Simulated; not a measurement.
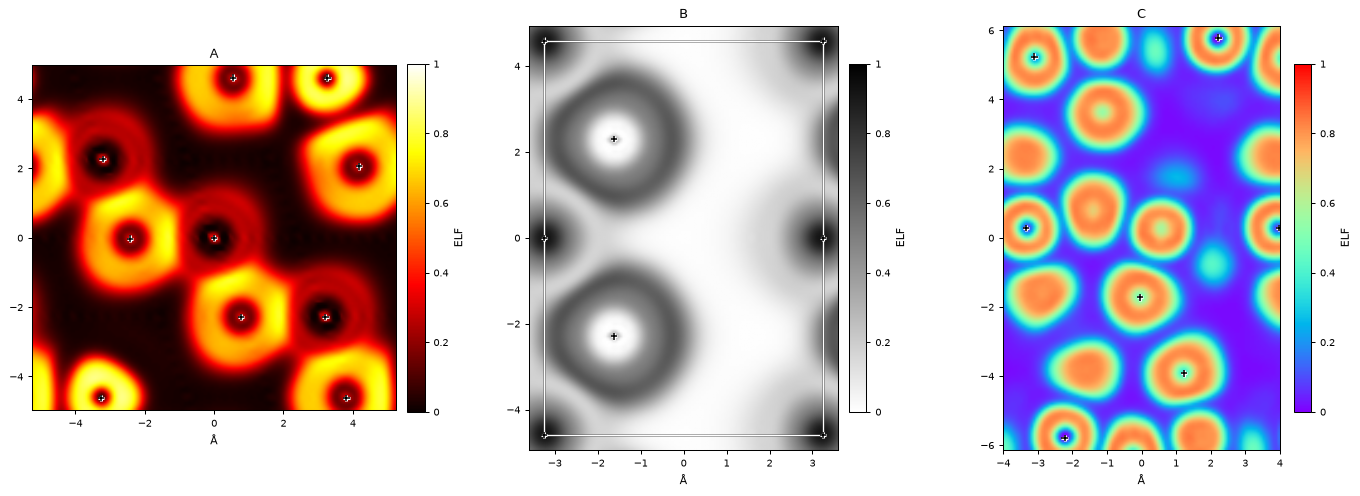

The electron localisation function of 3 systems, each on a plane through atoms (crosses mark nuclei in the plane).

The calculation used DFT PBEsol, scalar-relativistic, plane waves, PAW.

System 1: CdTe, the (101) plane of the conventional cell. Space group F-43m; a structure from a database of computed crystals, not necessarily the ambient phase.

```cif
data_structure
_symmetry_space_group_name_H-M 'P 1'
_symmetry_Int_Tables_number 1
_cell_length_a 6.4911
_cell_length_b 6.4911
_cell_length_c 6.4911
_cell_angle_alpha 90.000
_cell_angle_beta 90.000
_cell_angle_gamma 90.000
_cell_volume 273.50
loop_
_atom_site_label
_atom_site_type_symbol
_atom_site_fract_x
_atom_site_fract_y
_atom_site_fract_z
_atom_site_occupancy
Cd1 Cd 0.50000 0.50000 0.00000 1
Cd2 Cd 0.00000 0.50000 0.50000 1
Cd3 Cd 0.00000 0.00000 0.00000 1
Cd4 Cd 0.50000 0.00000 0.50000 1
Te1 Te 0.25000 0.75000 0.25000 1
Te2 Te 0.75000 0.75000 0.75000 1
Te3 Te 0.75000 0.25000 0.25000 1
Te4 Te 0.25000 0.25000 0.75000 1
```

System 2: ZrO₂, the (110) plane of the calculation cell. Space group P2₁/c; a structure from a database of computed crystals, not necessarily the ambient phase.

```cif
data_structure
_symmetry_space_group_name_H-M 'P 1'
_symmetry_Int_Tables_number 1
_cell_length_a 6.7282
_cell_length_b 7.3113
_cell_length_c 7.3113
_cell_angle_alpha 90.920
_cell_angle_beta 116.257
_cell_angle_gamma 116.257
_cell_volume 279.06
loop_
_atom_site_label
_atom_site_type_symbol
_atom_site_fract_x
_atom_site_fract_y
_atom_site_fract_z
_atom_site_occupancy
Zr1 Zr 0.79061 0.01228 0.05552 1
Zr2 Zr 0.79061 0.51228 0.55552 1
Zr3 Zr 0.29061 0.55552 0.01228 1
Zr4 Zr 0.29061 0.05552 0.51228 1
Zr5 Zr 0.70939 0.94448 0.48772 1
Zr6 Zr 0.70939 0.44448 0.98772 1
Zr7 Zr 0.20939 0.48772 0.44448 1
Zr8 Zr 0.20939 0.98772 0.94448 1
O1 O 0.84125 0.96733 0.80390 1
O2 O 0.84125 0.46733 0.30390 1
O3 O 0.34125 0.80390 0.46733 1
O4 O 0.34125 0.30390 0.96733 1
O5 O 0.02034 0.36334 0.10562 1
O6 O 0.02034 0.86334 0.60562 1
O7 O 0.47966 0.89438 0.13666 1
O8 O 0.47966 0.39438 0.63666 1
O9 O 0.52034 0.60562 0.36334 1
O10 O 0.52034 0.10562 0.86334 1
O11 O 0.97966 0.13666 0.39438 1
O12 O 0.97966 0.63666 0.89438 1
O13 O 0.65875 0.69610 0.03267 1
O14 O 0.65875 0.19610 0.53267 1
O15 O 0.15875 0.53267 0.69610 1
O16 O 0.15875 0.03267 0.19610 1
```

System 3: GdGa₁₅As₁₆ (cell with a defect), the (010) plane of the calculation cell. Spin-polarised.

```cif
data_structure
_symmetry_space_group_name_H-M 'P 1'
_symmetry_Int_Tables_number 1
_cell_length_a 9.7997
_cell_length_b 9.7997
_cell_length_c 9.7997
_cell_angle_alpha 109.471
_cell_angle_beta 109.471
_cell_angle_gamma 109.471
_cell_volume 724.46
loop_
_atom_site_label
_atom_site_type_symbol
_atom_site_fract_x
_atom_site_fract_y
_atom_site_fract_z
_atom_site_occupancy
Gd1 Gd 0.25000 0.25000 0.50000 1
Ga1 Ga 0.50359 0.25000 0.24542 1
Ga2 Ga 0.50359 0.99542 0.50000 1
Ga3 Ga 0.75000 0.25000 0.00000 1
Ga4 Ga 0.74183 0.99641 0.24641 1
Ga5 Ga 0.75000 0.75000 0.50000 1
Ga6 Ga 0.99542 0.25000 0.75359 1
Ga7 Ga 0.99641 0.99641 0.99183 1
Ga8 Ga 0.99641 0.74183 0.24641 1
Ga9 Ga 0.99542 0.50359 0.50000 1
Ga10 Ga 0.25000 0.99542 0.75359 1
Ga11 Ga 0.25000 0.75000 0.00000 1
Ga12 Ga 0.25000 0.50359 0.24542 1
Ga13 Ga 0.50458 0.75817 0.75458 1
Ga14 Ga 0.50458 0.50458 0.00817 1
Ga15 Ga 0.75817 0.50458 0.75458 1
As1 As 0.52727 0.52727 0.77727 1
As2 As 0.74719 0.50182 0.50000 1
As3 As 0.74719 0.25000 0.75182 1
As4 As 0.99818 0.49537 0.24818 1
As5 As 0.97273 0.25000 0.50000 1
As6 As 0.99818 0.99818 0.74537 1
As7 As 0.25000 0.50182 0.99719 1
As8 As 0.25000 0.25000 0.22273 1
As9 As 0.25000 0.97273 0.50000 1
As10 As 0.25000 0.74719 0.75182 1
As11 As 0.50182 0.25000 0.99719 1
As12 As 0.49537 0.99818 0.24818 1
As13 As 0.50182 0.74719 0.50000 1
As14 As 0.75281 0.00463 0.00281 1
As15 As 0.75281 0.75281 0.25463 1
As16 As 0.00463 0.75281 0.00281 1
```

Match each panel to its system.

Panel A is system 3, GdGa₁₅As₁₆: the plane holds Gd, Ga and As. Ga–As (2.43 Å): the ELF peaks at about 0.80 between the atoms (a shared electron pair). Panel B is system 1, CdTe: the plane holds Cd and Te. Cd–Te (2.81 Å): the ELF is about 0.50 at the midpoint. Panel C is system 2, ZrO₂: the plane holds Zr and O.

Wall time of the runs: PBEsol single point (24 atoms), 2.3 s on 8 threads of Arm Neoverse V1; PBEsol cell relaxation (2 atoms), 4.3 s on 8 threads of Arm Neoverse V2; PBEsol relaxation (32 atoms), 2.6 min on 8 threads of Arm Neoverse V1. Launch command: `dft run input.yaml --threads 8 --pin off --max-ram 16384MiB --backend cpu --events-out ev --progress --plain --runs-dir out`. The times give a sense of scale, and aren't a controlled comparison. The hosts were shared, so the times are rough. The program was a development build.
